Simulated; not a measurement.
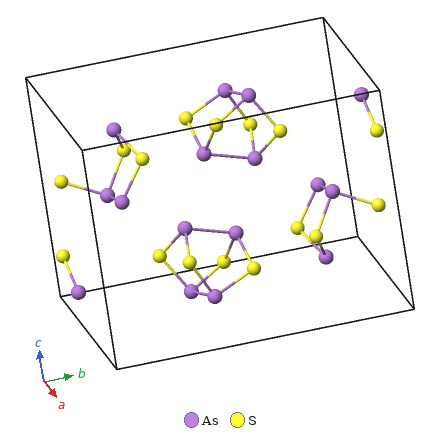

AsS, space group P2_1/c (No. 14), a = 7.141 Å, b = 14.908 Å, c = 10.419 Å, α = 90.00°, β = 114.90°, γ = 90.00°

| site | Wyckoff | x | y | z |
| --- | --- | --- | --- | --- |
| As1 | 4e | 0.6496 | 0.9901 | 0.8667 |
| As2 | 4e | 0.4609 | 0.1382 | 0.5773 |
| As3 | 4e | 0.8644 | 0.1230 | 0.6848 |
| As4 | 4e | 0.6873 | 0.1594 | 0.9463 |
| S1 | 4e | 0.3849 | 0.0059 | 0.6510 |
| S2 | 4e | 0.8961 | 0.9858 | 0.7848 |
| S3 | 4e | 0.4337 | 0.2188 | 0.7523 |
| S4 | 4e | 0.9458 | 0.1994 | 0.8881 |

Origin: the geometry relaxed with DFT PBE, scalar-relativistic, plane waves, PAW.

Compute the Voronoi cell of each site (no radii): faces and volume.

```json
{"site": "As1", "faces above 1 % of the sphere": "8", "volume (Å³)": "28.76", "solid angle by neighbour (%)": "S 66 As 34"}
{"site": "As2", "faces above 1 % of the sphere": "8", "volume (Å³)": "27.30", "solid angle by neighbour (%)": "S 74 As 26"}
{"site": "As3", "faces above 1 % of the sphere": "8", "volume (Å³)": "28.49", "solid angle by neighbour (%)": "S 73 As 27"}
{"site": "As4", "faces above 1 % of the sphere": "9", "volume (Å³)": "29.32", "solid angle by neighbour (%)": "S 60 As 40"}
{"site": "S1", "faces above 1 % of the sphere": "13", "volume (Å³)": "34.30", "solid angle by neighbour (%)": "As 69 S 31"}
{"site": "S2", "faces above 1 % of the sphere": "13", "volume (Å³)": "33.23", "solid angle by neighbour (%)": "As 68 S 32"}
{"site": "S3", "faces above 1 % of the sphere": "12", "volume (Å³)": "33.98", "solid angle by neighbour (%)": "As 69 S 31"}
{"site": "S4", "faces above 1 % of the sphere": "13", "volume (Å³)": "36.13", "solid angle by neighbour (%)": "As 67 S 33"}
```

Weighted by multiplicity the volumes add up to the cell volume, 1006.1 Å³.

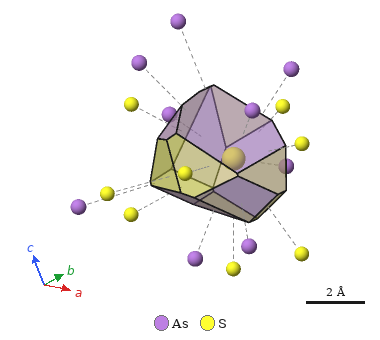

The computed Voronoi cell of S1, with the neighbours that bound it.

Run time: the PBE cell relaxation behind this (32 atoms in its input) took 18 min of wall time on 4 threads of Intel Xeon Platinum 8259CL (Skylake/Cascade Lake), with a peak memory of 6.2 GiB. Launch command: `dft run input.yaml --threads 4 --pin off --max-ram 10240MiB --backend cpu --events-out ev --progress --plain --runs-dir out`. The host was shared, and the program was a development build.
